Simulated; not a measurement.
System: BaS, space group Fm-3m (No. 225).

Starting cell:
```xyz
2
Lattice="0.0000 3.1938 3.1938 3.1938 0.0000 3.1938 3.1938 3.1938 0.0000" Properties=species:S:1:pos:R:3 pbc="T T T"
Ba    0.0000    0.0000    0.0000
S     3.1938    3.1938    3.1938
```

How it was computed, with an electronic-structure code: plane-wave DFT, no spin polarisation; elastic constants in Voigt order on the axes of the given cell. Level: LDA.

k mesh 5×5×5; occupations fixed; potentials built-in PAW; wave cutoff 420 eV; density cutoff 1680 eV; program settings xc grid level 1.

What does the calculation give for the Young's modulus as a function of direction in the xy, xz and yz planes?

Over all directions E runs from 50 to 83 GPa, a ratio of 1.66. E is 83 GPa along x, y and z alike, and 50 GPa along the body diagonal x + y + z. The Hill averages are K = 39 GPa and G = 25 GPa; K/G = 1.57.

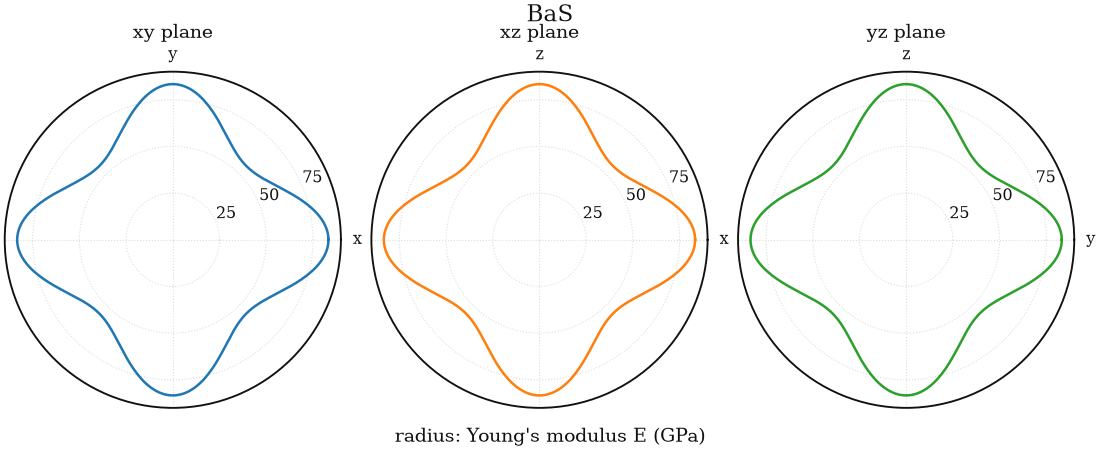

The LDA elastic-constant run behind this (2 atoms in its input) took 2.4 s of wall time on 2 threads of Arm Neoverse V2, with a peak memory of 0.33 GiB. The host was shared, and the program was a development build.
